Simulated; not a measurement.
## Two runs on CaF3

System: CaF3 (I4/mmm, 4 atoms in the cell).
Method of the first run: Kohn-Sham DFT of a periodic cell, PBEsol, all-electron LAPW, scalar-relativistic, no spin polarisation.

The structure derives from a Materials Project entry. Text and figures count atoms from 1; the logs count them from 0 in places.

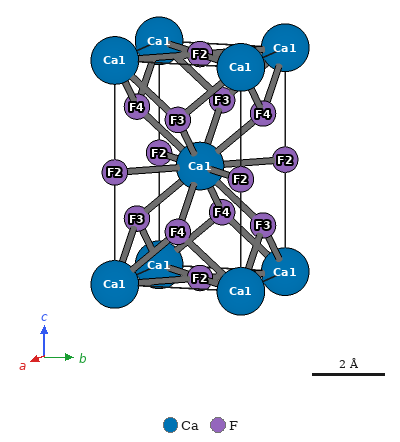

Figure 1. The structure (ball-and-stick view of the cell 2 times as large as that of the calculation, set on its symmetry axes, seen slightly off an axis; atoms are numbered from 1 in the order of the input).

**Input file, the first run**
```yaml
crystal:
  lattice:
    - [-1.860632712, 1.860632712, 3.1568954996]
    - [1.860632712, -1.860632712, 3.1568954996]
    - [1.860632712, 1.860632712, -3.1568954996]
  atoms:
    - { symbol: Ca, position: [0.0, 0.0, 0.0] }
    - { symbol: F, position: [0.5, 0.5, 0.0] }
    - { symbol: F, position: [0.25, 0.75, 0.5] }
    - { symbol: F, position: [0.75, 0.25, 0.5] }
kpoints:
  mp_grid: { grid: [10, 10, 10] }
scf:
  occupations: { method: fermi_dirac, width: 0.05 }
hamiltonian:
  xc: pbesol
  pseudopotentials: { kind: all_electron, lapw: { basis_error: 0.001 } }
output:
  forces: true
  stress: true
  eigenvalues: true
```

Launched with:
```bash
dft run input.yaml --threads 2 --pin off --max-ram 8192MiB --backend cpu --events-out ev --progress --plain --runs-dir out
```

Hardware: 2 threads of Arm Neoverse V1, 24 GiB of memory available, shared host.

**Output, shortened to warnings, some set-up lines, iterations and results (the first run)**
```
Basis set: ecut = 250.59273303188186 eV, 405 PW (Γ), FFT grids on a1+a3, a2+a3, a3, exchange–correlation at level 2
Symmetry: 16 space group operations
k-points: 102 of 1000
Initial density: superposition of atomic densities (chi_scale 0.1, normalization cell, long waves kept (reshape's long-wave potential 0.00 eV rms))
[...]
SCF iter   1: F=—  HF=-26626.919745 eV  |F-HF|=—  |Δ(HF+E_count)|=         —  Δρ=3.47e-2  dr2=5.83e-1  ethr=1.50e-3  ⟨swp⟩=2.0  Hψ=15665  notcnv=0
SCF iter   2: F=—  HF=-26627.089736 eV  |F-HF|=—  |Δ(HF+E_count)|=   1.70e-1  Δρ=3.63e-2  dr2=9.01e-1  ethr=1.50e-3  ⟨swp⟩=3.0  Hψ=8720  notcnv=0
SCF iter   3: F=—  HF=-26626.286090 eV  |F-HF|=—  |Δ(HF+E_count)|=   8.04e-1  Δρ=1.40e-2  dr2=1.11e-1  ethr=1.50e-3  ⟨swp⟩=2.0  Hψ=7548  notcnv=0
SCF iter   4: F=—  HF=-26626.269003 eV  |F-HF|=—  |Δ(HF+E_count)|=         —  Δρ=9.10e-3  dr2=4.38e-2  ethr=2.84e-4  ⟨swp⟩=2.0  Hψ=7574  notcnv=0
SCF iter   5: F=—  HF=-26626.279310 eV  |F-HF|=—  |Δ(HF+E_count)|=   1.03e-2  Δρ=3.65e-3  dr2=6.58e-3  ethr=1.12e-4  ⟨swp⟩=2.1  Hψ=7872  notcnv=0
SCF iter   6: F=—  HF=-26626.275312 eV  |F-HF|=—  |Δ(HF+E_count)|=   4.00e-3  Δρ=2.38e-3  dr2=3.76e-3  ethr=1.69e-5  ⟨swp⟩=2.0  Hψ=7548  notcnv=0
SCF iter   7: F=—  HF=-26626.276895 eV  |F-HF|=—  |Δ(HF+E_count)|=   1.58e-3  Δρ=1.14e-3  dr2=6.47e-4  ethr=9.63e-6  ⟨swp⟩=2.0  Hψ=7679  notcnv=0
SCF iter   8: F=—  HF=-26626.276120 eV  |F-HF|=—  |Δ(HF+E_count)|=   7.75e-4  Δρ=6.43e-4  dr2=2.12e-4  ethr=1.66e-6  ⟨swp⟩=2.0  Hψ=7548  notcnv=0
SCF iter   9: F=—  HF=-26626.275856 eV  |F-HF|=—  |Δ(HF+E_count)|=   2.64e-4  Δρ=2.34e-4  dr2=3.84e-5  ethr=5.44e-7  ⟨swp⟩=2.0  Hψ=7548  notcnv=0
SCF iter  10: F=—  HF=-26626.275920 eV  |F-HF|=—  |Δ(HF+E_count)|=   6.34e-5  Δρ=9.18e-5  dr2=5.59e-6  ethr=9.84e-8  ⟨swp⟩=2.0  Hψ=7548  notcnv=0
SCF iter  11: F=—  HF=-26626.275916 eV  |F-HF|=—  |Δ(HF+E_count)|=   3.56e-6  Δρ=1.73e-5  dr2=2.04e-7  ethr=5.22e-10  ⟨swp⟩=2.0  Hψ=12546  notcnv=0
SCF iter  12: F=-26626.275916 eV  HF=-26626.275916 eV  |F-HF|=4.81e-8  |Δ(HF+E_count)|=   5.06e-8  Δρ=4.36e-6  dr2=1.16e-8  ethr=5.22e-10  ⟨swp⟩=2.0  Hψ=7548  notcnv=0
SCF 1 converged in 12 iterations: F = -26626.275916 eV  dr2 = 1.16e-8
SCF converged after 12 iterations
Free energy (F): -26626.275916 eV
Harris-Foulkes:  -26626.275916 eV  (|F-HF|=4.81e-8)
Internal energy: -26626.193734 eV  (E = F + TS)
E sigma→0 (E₀):  -26626.234825 eV
Entropy (-TS):   -0.082182 eV (-20.545 meV/atom)
Fermi energy:    4.618447 eV
--- Per-component energies (eV) ---
  E_band       = -2887.919476
  E_kinetic    = 26758.260436
  E_xc         = -1784.101412
  E_electrostatic = -51600.352758  (all electrons and nuclei)
  E_smearing   = -0.082182  (= −TS)
  E_closure    = 0.000000  (closes the sum)
  E_atoms      = -26607.593437  (free atoms, spherical and without spin; not in F)
  Σ components = -26626.275916   (vs F -26626.275916, Δ=0.00e0)
  Basis errors (estimates in eV, not in F): energy 2.4e-4 per atom: plane waves 2.3e-4 (1.6e-4 summed), levels above the bands 5.1e-88, relativity 1.2e-8, radial functions 1.7e-5, core shells 1.9e-9; eigenvalues (radial functions only) 3.9e-6; not estimated: angular momenta, meshes, grids; target …
--- Forces (eV/Å), atoms counted from 1 ---
  atom   1  Ca     0.00000000     0.00000000    -0.00000000
  atom   2  F     -0.00000000     0.00000000     0.00000000
  atom   3  F      0.00000000     0.00000000     0.00000000
  atom   4  F      0.00000000     0.00000000     0.00000000
  max |Σ_I F_I| component: 5.20e-18 eV/Å
--- Stress (GPa, compression-positive) ---
        1.611574      -0.000000       0.000000
       -0.000000       1.611574       0.000000
        0.000000       0.000000       0.781397
  P = ⅓ Tr σ = 1.3348 GPa (13.348 kbar)
```

The input of the second run differs as follows (lines with − go, lines with + come):
```diff
-    - [-1.860632712, 1.860632712, 3.1568954996]
-    - [1.860632712, -1.860632712, 3.1568954996]
-    - [1.860632712, 1.860632712, -3.1568954996]
+    - [-1.873736191, 1.873736191, 3.1791278905]
+    - [1.873736191, -1.873736191, 3.1791278905]
+    - [1.873736191, 1.873736191, -3.1791278905]
```

How does the second run compare with the first run?

With the same functional and potentials, the second run lies 0.6 meV per atom lower. The pressure goes from 1.33 to −0.50 GPa. The volume per atom goes from 10.93 to 11.16 Å³. The cell is scaled evenly with the atoms at fixed fractional positions, so −ΔP/Δ ln V estimates the bulk modulus midway between the two volumes: about 87 GPa. The number of SCF iterations is the same.

**Output, shortened to warnings, some set-up lines, iterations and results (the second run)**
```
Basis set: ecut = 247.29703651146684 eV, 405 PW (Γ), FFT grids on a1+a3, a2+a3, a3, exchange–correlation at level 2
Symmetry: 16 space group operations
k-points: 102 of 1000
Initial density: superposition of atomic densities (chi_scale 0.1, normalization cell, long waves kept (reshape's long-wave potential 0.00 eV rms))
[...]
SCF iter   1: F=—  HF=-26626.926690 eV  |F-HF|=—  |Δ(HF+E_count)|=         —  Δρ=3.42e-2  dr2=5.89e-1  ethr=1.51e-3  ⟨swp⟩=2.0  Hψ=15660  notcnv=0
SCF iter   2: F=—  HF=-26627.124427 eV  |F-HF|=—  |Δ(HF+E_count)|=   1.98e-1  Δρ=3.59e-2  dr2=9.17e-1  ethr=1.51e-3  ⟨swp⟩=3.0  Hψ=8737  notcnv=0
SCF iter   3: F=—  HF=-26626.287535 eV  |F-HF|=—  |Δ(HF+E_count)|=   8.37e-1  Δρ=1.37e-2  dr2=1.10e-1  ethr=1.51e-3  ⟨swp⟩=2.0  Hψ=7548  notcnv=0
SCF iter   4: F=—  HF=-26626.271682 eV  |F-HF|=—  |Δ(HF+E_count)|=         —  Δρ=9.06e-3  dr2=4.60e-2  ethr=2.82e-4  ⟨swp⟩=2.0  Hψ=7579  notcnv=0
SCF iter   5: F=—  HF=-26626.281148 eV  |F-HF|=—  |Δ(HF+E_count)|=   9.47e-3  Δρ=3.83e-3  dr2=8.03e-3  ethr=1.18e-4  ⟨swp⟩=2.1  Hψ=7868  notcnv=0
SCF iter   6: F=—  HF=-26626.277538 eV  |F-HF|=—  |Δ(HF+E_count)|=   3.61e-3  Δρ=2.39e-3  dr2=4.15e-3  ethr=2.06e-5  ⟨swp⟩=2.0  Hψ=7548  notcnv=0
SCF iter   7: F=—  HF=-26626.279006 eV  |F-HF|=—  |Δ(HF+E_count)|=   1.47e-3  Δρ=1.05e-3  dr2=6.16e-4  ethr=1.06e-5  ⟨swp⟩=2.0  Hψ=7722  notcnv=0
SCF iter   8: F=—  HF=-26626.278369 eV  |F-HF|=—  |Δ(HF+E_count)|=   6.37e-4  Δρ=6.00e-4  dr2=2.01e-4  ethr=1.58e-6  ⟨swp⟩=2.0  Hψ=7549  notcnv=0
SCF iter   9: F=—  HF=-26626.278178 eV  |F-HF|=—  |Δ(HF+E_count)|=   1.91e-4  Δρ=1.96e-4  dr2=2.91e-5  ethr=5.15e-7  ⟨swp⟩=2.0  Hψ=7548  notcnv=0
SCF iter  10: F=—  HF=-26626.278249 eV  |F-HF|=—  |Δ(HF+E_count)|=   7.05e-5  Δρ=8.48e-5  dr2=4.90e-6  ethr=7.46e-8  ⟨swp⟩=2.0  Hψ=7548  notcnv=0
SCF iter  11: F=—  HF=-26626.278245 eV  |F-HF|=—  |Δ(HF+E_count)|=   3.43e-6  Δρ=1.90e-5  dr2=2.45e-7  ethr=6.28e-10  ⟨swp⟩=2.0  Hψ=12546  notcnv=0
SCF iter  12: F=-26626.278245 eV  HF=-26626.278245 eV  |F-HF|=3.78e-8  |Δ(HF+E_count)|=   1.09e-7  Δρ=4.63e-6  dr2=1.44e-8  ethr=6.28e-10  ⟨swp⟩=2.0  Hψ=7548  notcnv=0
SCF 1 converged in 12 iterations: F = -26626.278245 eV  dr2 = 1.44e-8
SCF converged after 12 iterations
Free energy (F): -26626.278245 eV
Harris-Foulkes:  -26626.278245 eV  (|F-HF|=3.78e-8)
Internal energy: -26626.194941 eV  (E = F + TS)
E sigma→0 (E₀):  -26626.236593 eV
Entropy (-TS):   -0.083304 eV (-20.826 meV/atom)
Fermi energy:    4.363765 eV
--- Per-component energies (eV) ---
  E_band       = -2898.349978
  E_kinetic    = 26756.803691
  E_xc         = -1783.691107
  E_electrostatic = -51599.307525  (all electrons and nuclei)
  E_smearing   = -0.083304  (= −TS)
  E_closure    = 0.000000  (closes the sum)
  E_atoms      = -26607.593437  (free atoms, spherical and without spin; not in F)
  Σ components = -26626.278245   (vs F -26626.278245, Δ=0.00e0)
  Basis errors (estimates in eV, not in F): energy 2.4e-4 per atom: plane waves 2.2e-4 (1.6e-4 summed), levels above the bands 4.0e-87, relativity 1.1e-8, radial functions 1.7e-5, core shells 1.5e-9; eigenvalues (radial functions only) 3.8e-6; not estimated: angular momenta, meshes, grids; target …
--- Forces (eV/Å), atoms counted from 1 ---
  atom   1  Ca    -0.00000000     0.00000000     0.00000000
  atom   2  F     -0.00000000     0.00000000    -0.00000000
  atom   3  F      0.00000000     0.00000000     0.00000000
  atom   4  F      0.00000000     0.00000000     0.00000000
  max |Σ_I F_I| component: 6.66e-31 eV/Å
--- Stress (GPa, compression-positive) ---
       -0.177551       0.000000      -0.000000
        0.000000      -0.177551      -0.000000
       -0.000000      -0.000000      -1.140246
  P = ⅓ Tr σ = -0.4984 GPa (-4.984 kbar)
```

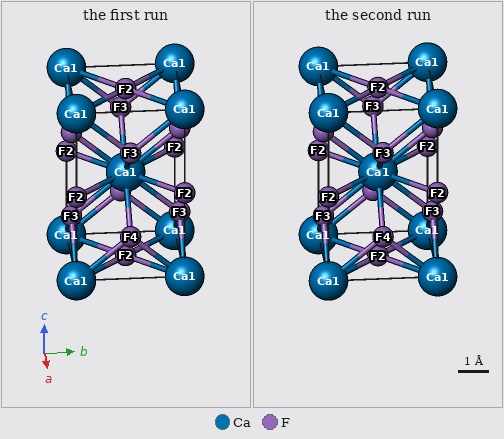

Figure 2. The two input geometries at one scale (ball-and-stick view of the cell 2 times as large as that of the calculation, set on its symmetry axes, seen at an oblique angle). No atom moves by more than 0.005 Å relative to the cell. The drawn cell changes as follows: a = b 3.721 → 3.747 Å (+0.7 %), c 6.314 → 6.358 Å (+0.7 %); the volume changes by +2.1 %. Among the contacts that change: Ca1–F2 2.631 → 2.650 Å, Ca1–F3 2.440 → 2.457 Å.

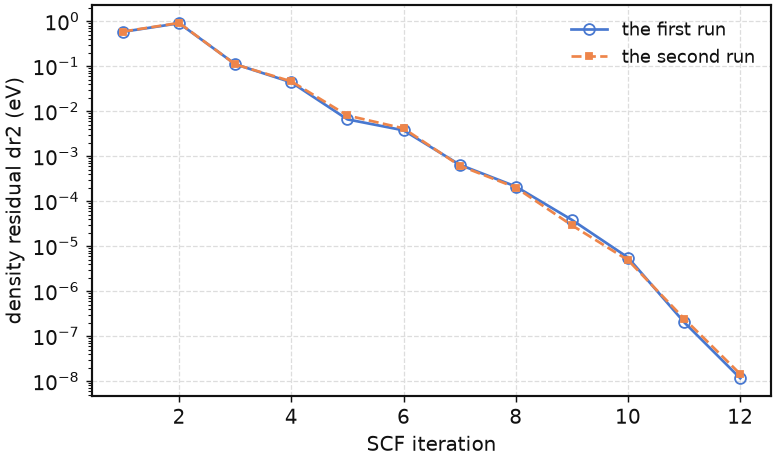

Figure 3. Convergence of the two runs: density residual dr2 against the SCF iteration. The first run takes 12 iterations in all, and the second run takes 12.

**The two runs side by side**

```tsv
quantity	the first run	the second run
outcome	converged	converged
free energy per atom (eV)	−6656.5690	−6656.5696
energy per atom, smearing taken to zero (eV)	−6656.5587	−6656.5591
gap on the mesh (eV)	0.00	0.00
pressure (GPa)	1.33	−0.50
volume per atom (Å³)	10.93	11.16
largest force (eV/Å)	0.000	0.000
SCF iterations	12	12
irreducible k-points	102	102
plane waves at Γ	405	405
wall time (shared host)	23 s	23 s
```

For both runs: The cell holds an odd number of electrons but the run has no spin polarisation.
